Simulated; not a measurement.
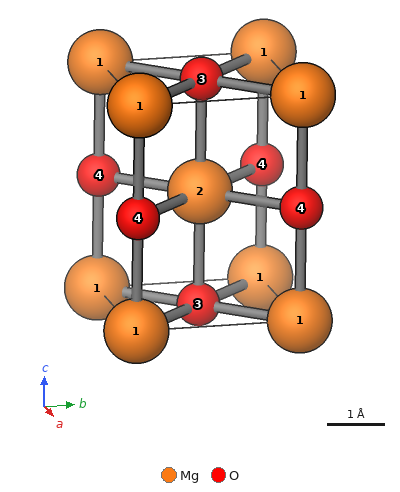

*The input geometry (ball-and-stick view of the cell of the calculation, seen slightly off an axis; atoms are numbered from 1 in the order of the input).*

## Single-point calculation of MgO

The run: single-point calculation of MgO (4 atoms in the cell). Method and program: DFT r2SCAN, scalar-relativistic, plane waves, PAW, no spin polarisation.

The structure derives from a Materials Project entry. It belongs to a series of runs on one base structure; here: shear of c along a, cell held, atoms relaxed: +6.0 %. Figures and captions count atoms from 1; the log counts them from 0 in places.

**Input**
```yaml
crystal:
  lattice:
    - [2.1022009521, 2.1022009521, 0.0]
    - [-2.1022009521, 2.1022009521, 0.0]
    - [0.1783776658, 0.1783776658, 4.2044019043]
  atoms:
    - { symbol: Mg, position: [0.0, 0.0, 0.0] }
    - { symbol: Mg, position: [0.5, 0.5, 0.5] }
    - { symbol: O, position: [0.5, 0.5, 0.0] }
    - { symbol: O, position: [0.0, 0.0, 0.5] }
basis:
  ecutwfc: 500
kpoints:
  mp_grid: { grid: [8, 8, 6] }
hamiltonian:
  xc: r2scan
scf:
  occupations: { method: gaussian, width: 0.02 }
output:
  forces: true
  stress: true
  eigenvalues: true
  write_density: true
  write_potential: true
  elf: true
  volumetric_format: npy
```

Hardware: 1 thread of Intel Xeon @ 2.50GHz (Skylake/Cascade Lake), 32 GiB of memory available, shared host.

Launched with:
```bash
dft run input.yaml --threads 1 --pin off --max-ram 2560MiB --backend cpu --events-out ev --progress --plain --runs-dir out
```

**Log**
```
Engine: dft, x86_64-unknown-linux-gnu
Pseudopotentials: kind: paw
Pseudopotential: Mg, paw, valence charge 10, recommended cutoff 500 eV (meta_gga), Mg.paw
Pseudopotential: O, paw, valence charge 6, recommended cutoff 500 eV (meta_gga), O.paw
Functional definition: r2SCAN
  parameter k0 = 0.174
  parameter k1 = 0.065
  parameter a1 = 4.9479
  exchange = r2scan_x(k0 = k0, k1 = k1, a1 = a1)
  correlation = r2scan_c
Crystal: 4 atoms, lattice volume = 37.161 Å³
Basis set: ecut = 500 eV, 957 PW (Γ), exchange–correlation on 96×96×128 points (64 copies of the dense FFT grid, shifted against one another)
Bands: 20, of which v1, the nominal top of the filled ones, is band 16 counted from 1 (15 counted from 0)
Symmetry: 8 space group operations
Space group: C2/m (ITA 12), of the structure as read, at distance tolerance 3.3e-5 Å
k-points: 130 of 384
Non-local potential: Mg, projectors of the file, l = 0: 3, l = 1: 2, l = 2: 1
Non-local potential: O, projectors of the file, l = 0: 2, l = 1: 2, l = 2: 1
PAW form: soft (Blöchl's): semilocal exchange-correlation on the pseudo side does not see the compensation charge
PAW frozen core: Mg, regenerated for the run's functional (the file was generated under x = pbe(κ = 0.804, μ = 0.2195149727645171), c = pbe(β = 0.06672455060314922))
PAW frozen core: O, regenerated for the run's functional (the file was generated under x = pbe(κ = 0.804, μ = 0.2195149727645171), c = pbe(β = 0.06672455060314922))
PAW one-centre angular grid: Mg, 302 points (default); XC on 224 Gauss nodes
PAW one-centre angular grid: O, 302 points (default); XC on 160 Gauss nodes
Initial density: superposition of atomic densities (neutral atoms: chi_scale 0, normalization atom), corrected by the library's trained network
Initial wavefunctions: pseudopotential atomic-orbital guess
Functional: x = r2scan, c = r2scan; τ floored in thin density (d = 2e-4 eV/Å³)
SCF iter   1: F=—  HF=-4996.435807 eV  |F-HF|=—  |Δ(HF+E_count)|=         —  Δρ=9.82e-3  dr2=2.06e-2  dr2_τ=1.43e-1  ethr=1.77e-3  ⟨swp⟩=6.0  Hψ=12028  notcnv=0
preconditioner: auto → none  [insulator: Δε(μ)=5.325 eV  Ē_g=17.270 eV  σ=0.020 eV  W_gap=1.00  n_scr=12 (ndim 8)  ℏωp=24.4 eV  f_vac=0.000  D(μ)=0.00/eV (n_scr^D=0)  ε∞_Penn≈3.0]
SCF iter   2: F=—  HF=-4996.604727 eV  |F-HF|=—  |Δ(HF+E_count)|=   1.69e-1  Δρ=4.73e-3  dr2=3.27e-3  dr2_τ=4.74e-4  ethr=6.44e-5  ⟨swp⟩=3.0  Hψ=6748  notcnv=0
SCF iter   3: F=—  HF=-4996.604842 eV  |F-HF|=—  |Δ(HF+E_count)|=   1.15e-4  Δρ=9.45e-4  dr2=1.72e-4  dr2_τ=2.94e-5  ethr=1.02e-5  ⟨swp⟩=3.0  Hψ=4391  notcnv=0
SCF iter   4: F=—  HF=-4996.604833 eV  |F-HF|=—  |Δ(HF+E_count)|=   9.00e-6  Δρ=2.41e-4  dr2=1.41e-5  dr2_τ=2.11e-6  ethr=5.39e-7  ⟨swp⟩=2.1  Hψ=3296  notcnv=0
SCF iter   5: F=—  HF=-4996.604828 eV  |F-HF|=—  |Δ(HF+E_count)|=   5.50e-6  Δρ=2.84e-5  dr2=1.42e-7  dr2_τ=3.83e-8  ethr=4.40e-8  ⟨swp⟩=2.0  Hψ=3594  notcnv=0
SCF iter   6: F=-4996.604828 eV  HF=-4996.604828 eV  |F-HF|=5.83e-10  |Δ(HF+E_count)|=   1.99e-7  Δρ=9.51e-6  dr2=6.90e-9  dr2_τ=2.42e-9  ethr=3.13e-10  ⟨swp⟩=8.1  Hψ=16508  notcnv=0
SCF 1 converged in 6 iterations: F = -4996.604828 eV  dr2 = 6.90e-9
  greatest PAW one-centre occupation: 1.000 electrons in one spin orbital (limit 2), on the Mg atom at site 1 (counted from 0), in its partial waves of l = 0
SCF converged after 6 iterations
Free energy (F): -4996.604828 eV
Harris-Foulkes:  -4996.604828 eV  (|F-HF|=5.83e-10)
Internal energy: -4996.604828 eV  (E = F + TS)
E sigma→0 (E₀):  -4996.604828 eV
Fermi energy:    10.728817 eV
--- Per-component energies (eV) ---
  E_band       = -622.491043
  E_kinetic    = 513.461507
  E_local      = -3202.195591  (includes V_loc(G=0)·N_el)
  E_nonlocal   = 285.082599
  E_hartree    = 1109.523996
  E_xc         = -206.571900
  E_vxc        = -298.121045  (∫ρ·V_xc dr)
  E_paw        = -911.968705  (= ΣΔE_a)
  E_vpaw       = -159.040589  (= ΣTr[D̂ρ^β])
  E_aug_tail   = 0.002079  (compensation charges beyond the density's cutoff)
  E_vtau       = 19.273665  (kinetic-family band-sum trace: ∫τ·v_τ [+ j·A + Jᵃ·Aᵃ] dr)
  E_ewald      = -2583.822515
  E_core_change = -0.116298  (= ΣΔE_core)
  E_smearing   = -0.000000  (= −TS)
  E_closure    = -0.000000  (closes the sum)
  Σ components = -4996.604828   (vs F -4996.604828, Δ=0.00e0)
--- Forces (eV/Å), atoms counted from 1 ---
  atom   1  Mg    -0.00000000     0.00000000     0.00000000
  atom   2  Mg    -0.00000000     0.00000000    -0.00000000
  atom   3  O      0.00000000     0.00000000     0.00000000
  atom   4  O     -0.00000000     0.00000000    -0.00000000
  max |Σ_I F_I| component: 6.71e-30 eV/Å
--- Stress (GPa, compression-positive) ---
       -0.268633      -0.754895      -6.597016
       -0.754895      -0.268633      -6.597016
       -6.597013      -6.597013       0.640672
  P = ⅓ Tr σ = 0.0345 GPa (0.345 kbar)
--- Band table (eV; the first three rows and the last of 130) ---
  k-point 0: bands = ["-67.1334", "-67.1221", "-32.2967", "-32.2408", "-32.2287", "-32.2241", "-32.2114", "-32.1993", "-10.4351", "-8.9135", "3.7026", "6.4227", "6.4394", "7.5693", "7.8049", "8.0248", "13.4328", "17.8545", "18.9690", "22.0574"]
  k-point 1: bands = ["-67.1326", "-67.1228", "-32.2922", "-32.2388", "-32.2289", "-32.2270", "-32.2133", "-32.2020", "-10.3342", "-9.0152", "3.8659", "6.5010", "6.5148", "7.2158", "7.6944", "7.7668", "14.0198", "18.0892", "18.8519", "22.1413"]
  k-point 2: bands = ["-67.1306", "-67.1249", "-32.2795", "-32.2426", "-32.2334", "-32.2223", "-32.2187", "-32.2083", "-10.0571", "-9.2943", "4.3631", "6.2308", "6.7236", "6.7306", "7.4085", "7.4168", "15.3360", "18.1431", "18.7896", "21.4799"]
  k-point 129: bands = ["-67.1222", "-67.1222", "-32.2717", "-32.2717", "-32.2622", "-32.2622", "-32.2335", "-32.2335", "-8.8544", "-8.8544", "4.8112", "4.8112", "4.8432", "4.8432", "6.0413", "6.0413", "20.2483", "20.2483", "20.4665", "20.4665"]
```

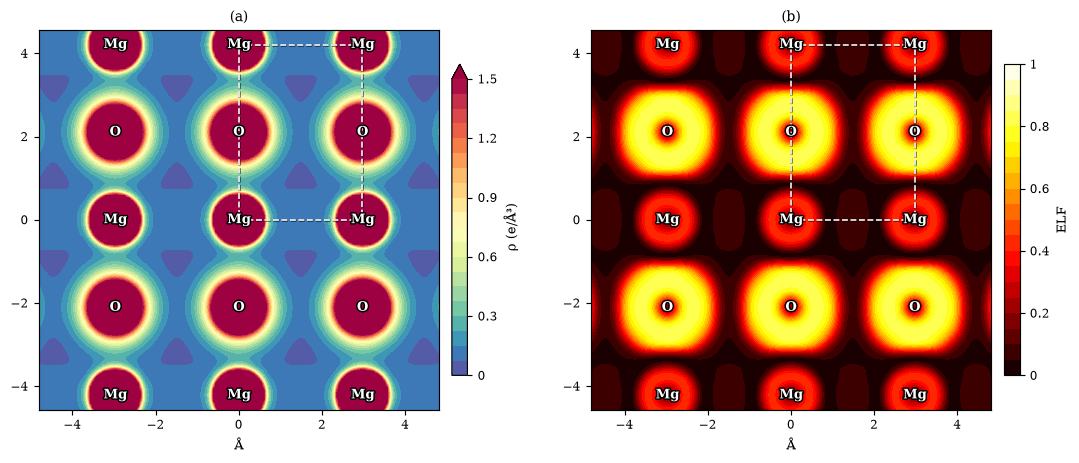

*(a) valence pseudo-density; (b) ELF on the (101̄) plane of the conventional cell.*

Mg–O (2.11 Å): the density is about 0.34 e/Å³ at the midpoint; the ELF is about 0.35 at the midpoint. Away from the nuclei the density in this plane falls to 0.06 e/Å³ at its lowest. In a PAW calculation such maps are meaningful between the atoms, not at the nuclei.

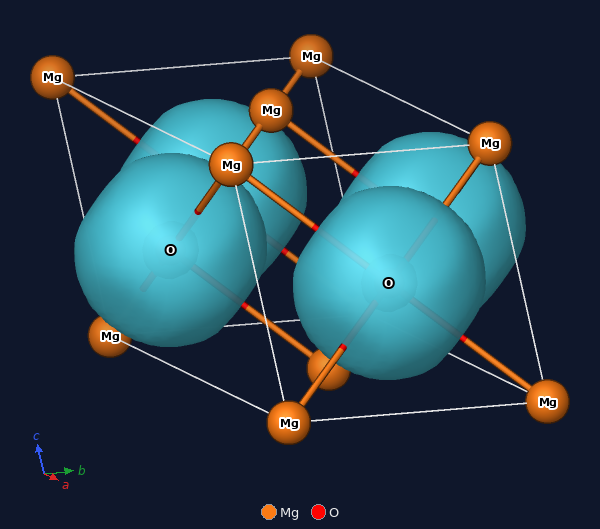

*Isosurface of the electron localisation function at 0.6 (cyan), seen slightly off an axis. Only the valence region is drawn (cores and ρ < 0.01 e/Å³ removed). Sticks mark near contacts. The outline is the cell set on symmetry axes.*

Along the contacts the grid gives the following. Mg–O (2.10 Å): the ELF is about 0.35 at the midpoint, which marks a closed-shell, largely ionic contact.

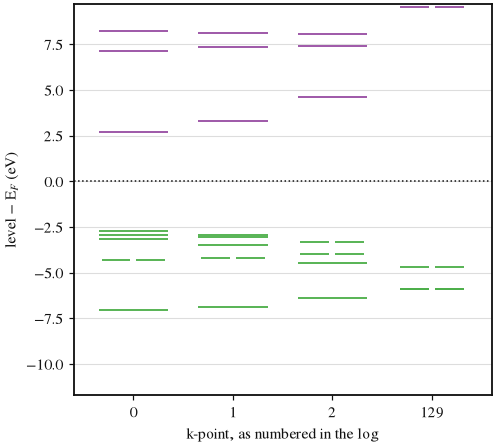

*Kohn–Sham levels near the Fermi level (dotted) at the few k-points that the log prints; levels within 0.02 eV of each other stand side by side.*

Among these points the highest filled and lowest empty levels are 5.41 eV apart, which is the gap on the mesh.

**Key numbers**

| quantity | value |
| --- | --- |
| outcome | converged |
| space group (tolerance 0.01 Å) | C2/m (12) |
| electrons treated | 32 |
| free energy | −4996.6048 eV |
| Fermi energy | 10.729 eV |
| gap on the k-point mesh | 5.41 eV |
| pressure | 0.03 GPa |
| largest force (length of the vector) | under 0.001 eV/Å |
| wall time | 12 s |
| peak memory | 0.49 GiB |
